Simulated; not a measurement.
# A series of single points on SnO

System: SnO (P4/nmm, 4 atoms in the cell).
Method: DFT PBE, scalar-relativistic, plane waves, PAW, no spin polarisation.

The 5 runs differ only in the geometry, by a strain of the cell at fixed fractional positions. Against run 3, the strain is εxx = η and εyy = η. The structure derives from an entry of the Crystallography Open Database.

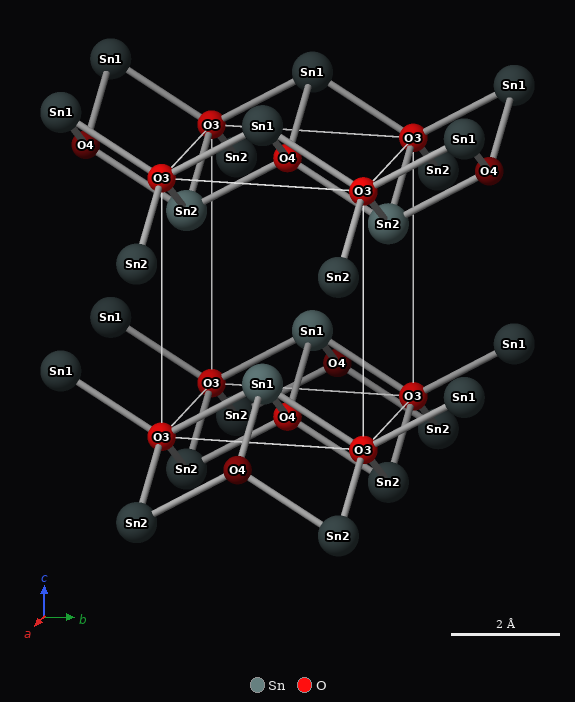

Figure 1. The structure of run 3 (ball-and-stick view of the cell of the calculation, seen slightly off an axis; neighbours outside the cell are drawn fainter; atoms are numbered from 1 in the order of the input). An atom can appear more than once, as a periodic image.

## Input of run 3
```yaml
crystal:
  lattice:
    - [3.8681707514, 0.0, 0.0]
    - [0.0, 3.8681707514, 0.0]
    - [0.0, 0.0, 4.9912677446]
  atoms:
    - { symbol: Sn, position: [0.0, 0.5, 0.2287361932] }
    - { symbol: Sn, position: [0.5, 0.0, 0.7712638068] }
    - { symbol: O, position: [0.0, 0.0, 0.0] }
    - { symbol: O, position: [0.5, 0.5, 0.0] }
basis:
  ecutwfc: 420
kpoints:
  mp_grid: { grid: [10, 10, 8] }
hamiltonian:
  xc: pbe
scf:
  occupations: { method: gaussian, width: 0.05 }
output:
  forces: true
  stress: true
  eigenvalues: true
```

Command:
```bash
dft run input.yaml --threads 2 --pin off --max-ram 5120MiB --backend cpu --events-out ev --progress --plain --runs-dir out
```

Run 4 differs from it as follows:
```diff
-    - [3.8681707514, 0.0, 0.0]
-    - [0.0, 3.8681707514, 0.0]
+    - [3.9261933127, 0.0, 0.0]
+    - [0.0, 3.9261933127, 0.0]
```

## Results, with one run withheld

| run | strain parameter η (%) | free energy per atom, from the lowest run given (meV) | pressure (GPa) | gap on the mesh (eV) |
| --- | --- | --- | --- | --- |
| 1 | −3.0000 | 31.26 | 7.67 | 0.18 |
| 2 | −1.5000 | 9.05 | 4.12 | 0.34 |
| 3 | 0.0000 | 0.00 | 1.06 | 0.49 |
| 4 | 1.5000 | ? | ? | ? |
| 5 | 3.0000 | 15.59 | −3.77 | 0.76 |

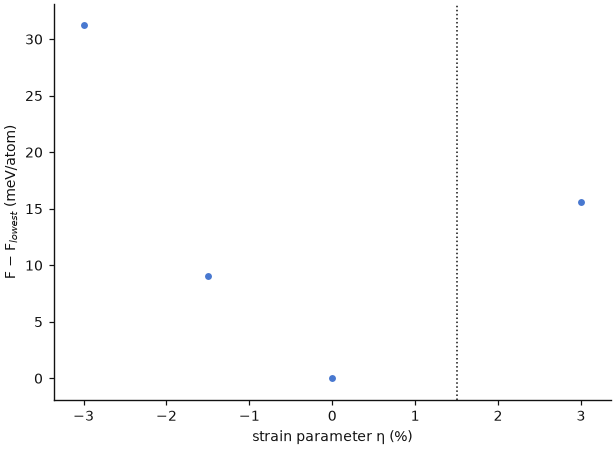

Figure 2. Free energy per atom of the runs given; the dotted line marks run 4.

What should run 4 give?

A quadratic polynomial in the coordinate, fitted to the 4 runs given, misses them by at most 0.42 meV per atom. With x = η + 0.3750, it reads F = 1.0205 − 4.5506 x + 2.632 x² (meV per atom). At run 4 it gives 1.74 meV per atom, and the run itself gives 2.61. The fit has its minimum at η = 0.4895 %. The fit misses that run by 0.87 meV per atom. The gap on the mesh goes, without turning, from 0.18 eV in run 1 to 0.76 eV in run 5; run 4 has 0.63 eV. These are gaps of this functional on this mesh, which can miss the band edges; they aren't the measured gap.

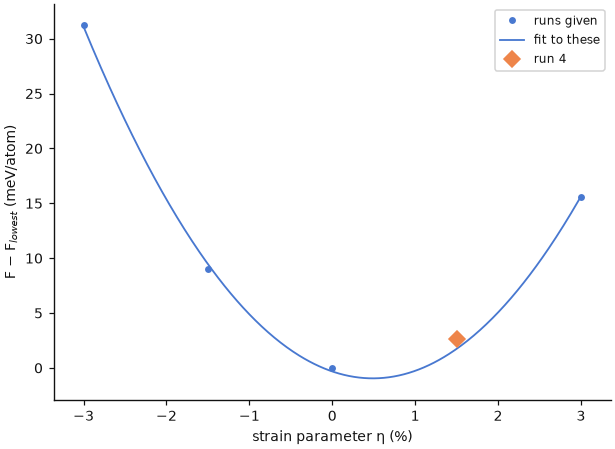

Figure 3. The fit and the withheld run.

## Output, shortened to warnings, some set-up lines, iterations and results (run 4)
```
Basis set: ecut = 420 eV, 1521 PW (Γ), exchange–correlation on 54×54×72 points (8 copies of the dense FFT grid, shifted against one another)
Symmetry: 16 space group operations
k-points: 105 of 800
Initial density: superposition of atomic densities (neutral atoms: chi_scale 0, normalization atom), corrected by the library's trained network
[...]
SCF iter   1: F=—  HF=-13183.389326 eV  |F-HF|=—  |Δ(HF+E_count)|=         —  Δρ=1.25e-3  dr2=7.71e-4  ethr=1.77e-3  ⟨swp⟩=6.1  Hψ=11817  notcnv=0
SCF iter   2: F=—  HF=-13183.388932 eV  |F-HF|=—  |Δ(HF+E_count)|=   3.94e-4  Δρ=7.63e-4  dr2=3.36e-4  ethr=1.93e-6  ⟨swp⟩=2.1  Hψ=5535  notcnv=0
SCF iter   3: F=—  HF=-13183.389456 eV  |F-HF|=—  |Δ(HF+E_count)|=   5.24e-4  Δρ=2.55e-4  dr2=3.21e-5  ethr=8.41e-7  ⟨swp⟩=2.0  Hψ=4616  notcnv=0
SCF iter   4: F=—  HF=-13183.389413 eV  |F-HF|=—  |Δ(HF+E_count)|=   4.30e-5  Δρ=9.16e-5  dr2=6.15e-6  ethr=8.01e-8  ⟨swp⟩=2.1  Hψ=4476  notcnv=0
SCF iter   5: F=—  HF=-13183.389414 eV  |F-HF|=—  |Δ(HF+E_count)|=   1.12e-6  Δρ=6.10e-5  dr2=2.80e-6  ethr=1.54e-8  ⟨swp⟩=2.0  Hψ=4616  notcnv=0
SCF iter   6: F=—  HF=-13183.389413 eV  |F-HF|=—  |Δ(HF+E_count)|=   5.79e-7  Δρ=2.12e-5  dr2=3.66e-7  ethr=7.01e-9  ⟨swp⟩=2.1  Hψ=4435  notcnv=0
SCF iter   7: F=-13183.389413 eV  HF=-13183.389413 eV  |F-HF|=1.18e-8  |Δ(HF+E_count)|=   1.88e-8  Δρ=5.92e-6  dr2=3.66e-8  ethr=2.50e-10  ⟨swp⟩=6.0  Hψ=10247  notcnv=0
SCF 1 converged in 7 iterations: F = -13183.389413 eV  dr2 = 3.66e-8
SCF converged after 7 iterations
Free energy (F): -13183.389413 eV
Harris-Foulkes:  -13183.389413 eV  (|F-HF|=1.18e-8)
Internal energy: -13183.389413 eV  (E = F + TS)
E sigma→0 (E₀):  -13183.389413 eV
Fermi energy:    8.720555 eV
--- Per-component energies (eV) ---
  E_band       = -229.768581
  E_kinetic    = 720.337249
  E_local      = -2888.582103  (includes V_loc(G=0)·N_el)
  E_nonlocal   = 31.585896
  E_hartree    = 1532.992207
  E_xc         = -912.147975
  E_vxc        = -379.358944  (∫ρ·V_xc dr)
  E_paw        = -8587.484610  (= ΣΔE_a)
  E_vpaw       = -779.745208  (= ΣTr[D̂ρ^β])
  E_aug_tail   = 0.004752  (compensation charges beyond the density's cutoff)
  E_ewald      = -3080.094828
  E_smearing   = -0.000000  (= −TS)
  E_closure    = 0.000000  (closes the sum)
  Σ components = -13183.389413   (vs F -13183.389413, Δ=0.00e0)
--- Forces (eV/Å), atoms counted from 1 ---
  atom   1  Sn     0.00000000     0.00000000    -0.05313429
  atom   2  Sn    -0.00000000     0.00000000     0.05313429
  atom   3  O      0.00000000     0.00000000    -0.00000000
  atom   4  O     -0.00000000     0.00000000     0.00000000
  max |Σ_I F_I| component: 0.00e0 eV/Å
--- Stress (GPa, compression-positive) ---
       -2.258578       0.000000      -0.000000
        0.000000      -2.258578      -0.000000
       -0.000000      -0.000000      -0.120023
  P = ⅓ Tr σ = -1.5457 GPa (-15.457 kbar)
```

Timing: 5 timed runs behind this (PBE single point; inputs of 4 atoms) took 10 to 14 s of wall time each (median 11 s), on 2 threads of Intel Xeon at 2.5 GHz (Skylake/Cascade Lake). The hosts were shared, and the program was a development build.
